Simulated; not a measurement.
# Run report: SnS, single-point calculation (part 1 of 2)

- system: SnS (slab, 12 atoms in the cell)
- method: DFT PBEsol, scalar-relativistic, plane waves, PAW, no spin polarisation

The structure derives from an entry of the Crystallography Open Database. Figures and captions count atoms from 1; the log counts them from 0 in places.

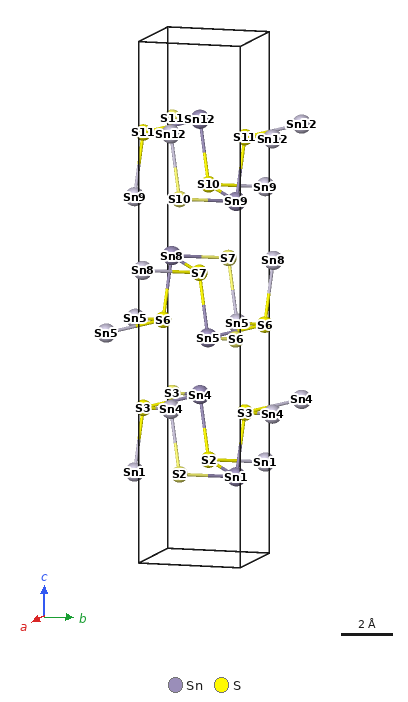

**Figure 1.** The structure as given in the input (ball-and-stick view of the cell of the calculation, with the vacuum cut short, seen slightly off an axis; neighbours outside the cell are drawn fainter; atoms are numbered from 1 in the order of the input).

Key numbers

```csv
quantity,value
outcome,converged
electrons treated,120
free energy,−41013.4748 eV
"vacuum level above the Fermi level, top face",3.89 eV
"vacuum level above the Fermi level, bottom face",3.89 eV
Fermi energy,3.556 eV
gap on the k-point mesh,0.93 eV
work function (upper face),3.89 eV
largest force (length of the vector),0.225 eV/Å
hardware,"1 thread of Arm Neoverse V1, 24 GiB of memory available, shared host"
wall time,94 s
peak memory,0.77 GiB
```

Remarks

Warnings of the run: the exchange-correlation potential is rough where the density is thin.

Input
```yaml
crystal:
  lattice:
    - [3.9844784949, 0.0, 0.0]
    - [0.0, 4.2312674597, 0.0]
    - [0.0, 0.0, 29.0156346957]
  atoms:
    - { symbol: Sn, position: [0.75, 0.8890960792, 0.2584813353] }
    - { symbol: S, position: [0.25, 0.4741376324, 0.2692572422] }
    - { symbol: S, position: [0.75, 0.9741376324, 0.3482794009] }
    - { symbol: Sn, position: [0.25, 0.3890960792, 0.3590553078] }
    - { symbol: Sn, position: [0.75, 0.6109039208, 0.4497130138] }
    - { symbol: S, position: [0.25, 0.0258623676, 0.4604889207] }
    - { symbol: S, position: [0.75, 0.5258623676, 0.5395110793] }
    - { symbol: Sn, position: [0.25, 0.1109039208, 0.5502869862] }
    - { symbol: Sn, position: [0.75, 0.8890960792, 0.6409446922] }
    - { symbol: S, position: [0.25, 0.4741376324, 0.6517205991] }
    - { symbol: S, position: [0.75, 0.9741376324, 0.7307427578] }
    - { symbol: Sn, position: [0.25, 0.3890960792, 0.7415186647] }
basis:
  ecutwfc: 420
kpoints:
  mp_grid: { grid: [7, 6, 1] }
hamiltonian:
  xc: pbesol
scf:
  occupations: { method: gaussian, width: 0.05 }
output:
  forces: true
  stress: true
  eigenvalues: true
  write_density: true
  write_potential: true
  elf: true
  volumetric_format: npy
efield:
  axis: 3
  dipole_correction: true
```

Command:
```bash
dft run input.yaml --threads 1 --pin off --max-ram 2560MiB --backend cpu --events-out ev --progress --plain --runs-dir out
```

The program's output
```
Engine: dft, aarch64-unknown-linux-gnu
Pseudopotentials: kind: paw
Pseudopotential: Sn, paw, valence charge 14, recommended cutoff 420 eV (normal), Sn.paw
Pseudopotential: S, paw, valence charge 6, recommended cutoff 420 eV (normal), S.paw
Functional definition: PBEsol
  exchange = pbesol_x
  correlation = pbesol_c
Crystal: 12 atoms, lattice volume = 489.186 Å³
Basis set: ecut = 420 eV, 9559 PW (Γ), exchange–correlation on 54×60×400 points (8 copies of the dense FFT grid, shifted against one another)
Bands: 72, of which v1, the nominal top of the filled ones, is band 60 counted from 1 (59 counted from 0)
Symmetry: 2 space group operations
k-points: 16 of 42 (time reversal used)
Non-local potential: Sn, projectors of the file, l = 0: 2, l = 1: 2, l = 2: 2, l = 3: 2
Non-local potential: S, projectors of the file, l = 0: 2, l = 1: 2, l = 2: 2
PAW form: soft (Blöchl's): semilocal exchange-correlation on the pseudo side does not see the compensation charge
PAW frozen core: Sn, regenerated for the run's functional, and the local potential with it (the file was generated under x = pbe(κ = 0.804, μ = 0.2195149727645171), c = pbe(β = 0.06672455060314922))
PAW frozen core: S, regenerated for the run's functional, and the local potential with it (the file was generated under x = pbe(κ = 0.804, μ = 0.2195149727645171), c = pbe(β = 0.06672455060314922))
PAW one-centre angular grid: Sn, 590 points (default); XC on 64 Gauss nodes
PAW one-centre angular grid: S, 110 points (default); XC on 64 Gauss nodes
Initial density: superposition of atomic densities (neutral atoms: chi_scale 0, normalization atom), corrected by the library's trained network
Initial wavefunctions: pseudopotential atomic-orbital guess
Functional: x = pbesol(κ = 0.804, μ = 0.12345679012345678), c = pbesol(β = 0.046)
SCF iter   1: F=—  HF=-41013.516206 eV  |F-HF|=—  |Δ(HF+E_count)|=         —  Δρ=3.98e-3  dr2=1.50e-1  ethr=1.77e-3  p=-0.000 e·Å  D=-2.19e-14 V/Å  ΔV_dip=0.00 eV  dr2_dipole=4.69e-8  V_vac-E_F(+/−)=3.93/3.93 eV  ⟨swp⟩=7.2  Hψ=4823  notcnv=0  defer=3
efield: sawtooth ramp at fractional position 0.9500 (placed from the atoms, in the widest stretch of the axis that holds none; the zero of the levels goes with the place), width 0.1000; the density the first Hamiltonian is built on has a dipole p = -0.000 e·Å; the dipole correction subtracts the counter field D = -2.19e-14 V/Å, which shifts the + side's vacuum level by +0.00 eV against the − side's; the planar-averaged density in the ramp window peaks in size at 5.9e-6 e/Å³
preconditioner: auto → Resta (q_TF=auto, 2.159 Å⁻¹)  ε∞=2.3  [insulator: Δε(μ)=0.872 eV  Ē_g=16.103 eV  σ=0.050 eV  W_gap=1.00  n_scr=74 (ndim 8)  ℏωp=18.4 eV  f_vac=0.399  D(μ)=0.00/eV (n_scr^D=0)  ε∞_Penn≈2.3  vacuum switching on, ρ_ref=1.9e-2 e/Å³]
SCF iter   2: F=—  HF=-41013.479212 eV  |F-HF|=—  |Δ(HF+E_count)|=   3.70e-2  Δρ=1.26e-3  dr2=3.99e-2  ethr=1.25e-4  p=0.000 e·Å  D=3.95e-5 V/Å  ΔV_dip=-0.00 eV  dr2_dipole=6.49e-7  V_vac-E_F(+/−)=4.06/4.06 eV  ⟨swp⟩=2.3  Hψ=1753  notcnv=0  defer=98
SCF iter   3: F=—  HF=-41013.478246 eV  |F-HF|=—  |Δ(HF+E_count)|=   9.66e-4  Δρ=8.43e-4  dr2=3.84e-2  ethr=3.33e-5  p=-0.000 e·Å  D=-9.30e-5 V/Å  ΔV_dip=0.00 eV  dr2_dipole=2.52e-6  V_vac-E_F(+/−)=3.85/3.84 eV  ⟨swp⟩=2.1  Hψ=1388  notcnv=0  defer=98
SCF iter   4: F=—  HF=-41013.474716 eV  |F-HF|=—  |Δ(HF+E_count)|=   3.53e-3  Δρ=4.02e-4  dr2=1.09e-3  ethr=3.20e-5  p=0.000 e·Å  D=5.12e-5 V/Å  ΔV_dip=-0.00 eV  dr2_dipole=7.36e-7  V_vac-E_F(+/−)=3.93/3.93 eV  ⟨swp⟩=2.0  Hψ=1290  notcnv=0  defer=98
SCF iter   5: F=—  HF=-41013.474773 eV  |F-HF|=—  |Δ(HF+E_count)|=   5.71e-5  Δρ=1.35e-4  dr2=9.44e-5  ethr=9.06e-7  p=-0.000 e·Å  D=-1.72e-4 V/Å  ΔV_dip=0.01 eV  dr2_dipole=8.56e-6  V_vac-E_F(+/−)=3.91/3.90 eV  ⟨swp⟩=2.8  Hψ=2017  notcnv=0  defer=98
SCF iter   6: F=—  HF=-41013.474851 eV  |F-HF|=—  |Δ(HF+E_count)|=   7.84e-5  Δρ=5.74e-5  dr2=2.93e-4  ethr=7.86e-8  p=0.003 e·Å  D=9.65e-4 V/Å  ΔV_dip=-0.03 eV  dr2_dipole=2.70e-4  V_vac-E_F(+/−)=3.88/3.90 eV  ⟨swp⟩=3.0  Hψ=2149  notcnv=0  defer=98
SCF iter   7: F=—  HF=-41013.474816 eV  |F-HF|=—  |Δ(HF+E_count)|=   3.49e-5  Δρ=2.27e-5  dr2=1.67e-5  ethr=7.86e-8  p=-0.001 e·Å  D=-2.03e-4 V/Å  ΔV_dip=0.01 eV  dr2_dipole=1.20e-5  V_vac-E_F(+/−)=3.89/3.89 eV  ⟨swp⟩=2.0  Hψ=1301  notcnv=0  defer=98
SCF iter   8: F=—  HF=-41013.474815 eV  |F-HF|=—  |Δ(HF+E_count)|=   1.30e-6  Δρ=9.18e-6  dr2=7.30e-7  ethr=1.39e-8  p=-0.000 e·Å  D=-1.94e-5 V/Å  ΔV_dip=0.00 eV  dr2_dipole=9.28e-8  V_vac-E_F(+/−)=3.89/3.89 eV  ⟨swp⟩=2.0  Hψ=1265  notcnv=0  defer=98
SCF iter   9: F=—  HF=-41013.474815 eV  |F-HF|=—  |Δ(HF+E_count)|=   2.84e-7  Δρ=4.28e-6  dr2=1.67e-7  ethr=6.08e-10  p=-0.000 e·Å  D=-5.68e-7 V/Å  ΔV_dip=0.00 eV  dr2_dipole=1.12e-9  V_vac-E_F(+/−)=3.89/3.89 eV  ⟨swp⟩=3.1  Hψ=2145  notcnv=0  defer=98
SCF iter  10: F=-41013.474815 eV  HF=-41013.474815 eV  |F-HF|=4.53e-9  |Δ(HF+E_count)|=   5.66e-8  Δρ=1.26e-6  dr2=1.48e-8  ethr=8.33e-11  p=-0.000 e·Å  D=-1.92e-6 V/Å  ΔV_dip=0.00 eV  dr2_dipole=4.50e-10  V_vac-E_F(+/−)=3.89/3.89 eV  ⟨swp⟩=17.8  Hψ=9313  notcnv=0
SCF 1 converged in 10 iterations: F = -41013.474815 eV  dr2 = 1.48e-8
  greatest PAW one-centre occupation: 0.992 electrons in one spin orbital (limit 2), on the Sn atom at site 0 (counted from 0), in its partial waves of l = 2
```

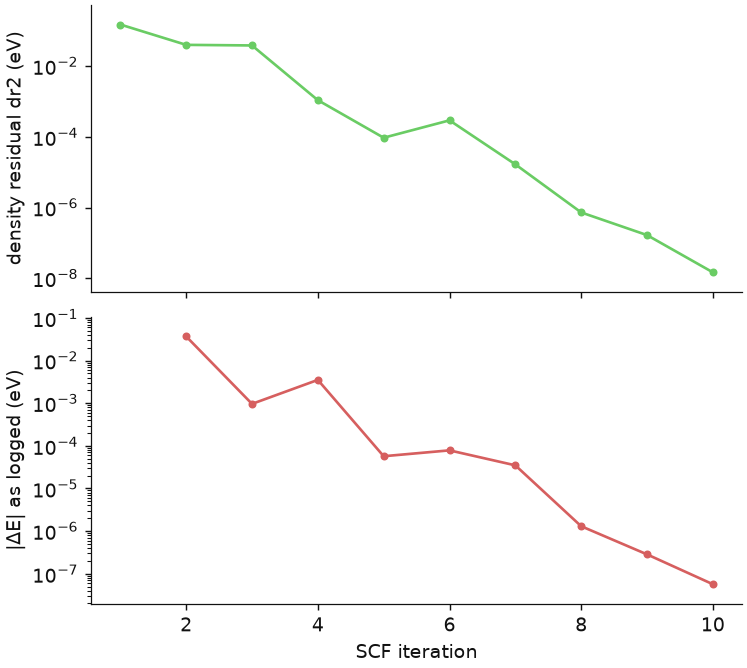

**Figure 2.** Convergence of the self-consistent field: density residual dr2 and size of the energy change against the SCF iteration. The residual comes down, with one marked jump up, by a factor of about 3, at step 6.

```
WARN: The output density's exchange-correlation potential varies sharply where the density is thin. Do not read a vacuum level from v_tot or v_xc, or from such a field of the output density. On a cell that repeats whose density bears no net charge and no dipole along the vacuum's axis use v_es (v_loc + v_h of the components); under efield.dipole_correction with no amplitude use v_es + v_field, which holds any external_charges[].barrier, or the levels of the report's work_function block, which leave it out; under a non-zero efield.amplitude the vacuum is tilted and has no level; on a cell that repeats and bears such a dipole with no correction it is tilted too, and efield.dipole_correction with no amplitude gives each side of its ramp a level where efield: is served; in a cell that repeats whose density bears a net charge (total_charge, or a fill off its count) it is curved and has none; of a slab under crystal.periodic whose density bears no net charge use v_es, which has a level on each side, short of where the two are joined; of another it falls or rises all the way out and has none; of a slab beside external_charges read slab_vacuum_level instead, which it has where they leave it neutral. The grid or the basis barely resolves most such structure, and the values can differ between equally converged runs; as a rule a tighter scf.convergence.dr2_threshold does not remove it. Where the density itself ripples (under the LDA too) a higher basis.ecutwfc lessens it. The files hold the spikes' plane waves up to the density's cutoff. Files: v_tot_of_output_density and the like, and their columns of v_z.tsv (output.write_potential); v_xc_of_output_density and the like, and their columns of v_comp_z.tsv (output.write_potential_components). Measured: with its Gaussian average of σ = 0.25 Å subtracted twice, the exchange-correlation potential is over 0.1 eV at 14 of the grid points where the equally averaged density (valence and model cores) is under 1e-3 e/Å³, and 0.179 eV at the most among them, at an averaged density of 1.0e-8 e/Å³. See output.write_potential in the manual, Limitations
SCF converged after 10 iterations
Free energy (F): -41013.474815 eV
Harris-Foulkes:  -41013.474815 eV  (|F-HF|=4.53e-9)
Internal energy: -41013.474815 eV  (E = F + TS)
E sigma→0 (E₀):  -41013.474815 eV
Fermi energy:    3.556407 eV
Dipole field:    D = 0.000016 V/Å  (p = 0.000044 e·Å, saw-weighted, corrected)
Work function:   Φ+ = 3.8910 eV   Φ− = 3.8914 eV
Levels:          The Fermi level and band energies are counted from a zero that moves with the ramp; work functions are not
--- Per-component energies (eV) ---
  E_band       = -1226.714023
  E_kinetic    = 1753.359281
  E_local      = -76236.992047  (includes V_loc(G=0)·N_el)
  E_nonlocal   = -12.616939
  E_hartree    = 38254.339623
  E_xc         = -2855.232604
  E_vxc        = -1107.659884  (∫ρ·V_xc dr)
  E_paw        = -27879.454463  (= ΣΔE_a)
  E_vpaw       = -2131.465043  (= ΣTr[D̂ρ^β])
  E_aug_tail   = 0.000007  (compensation charges beyond the density's cutoff)
  E_efield     = 0.000000  (sawtooth field / dipole correction)
  E_vefield    = 0.000000  (∫n·V_field dr)
  E_ewald      = 25961.041592
  E_core_change = 2.080734  (= ΣΔE_core)
  E_smearing   = -0.000000  (= −TS)
  E_closure    = -0.000000  (closes the sum)
  Σ components = -41013.474815   (vs F -41013.474815, Δ=0.00e0)
```
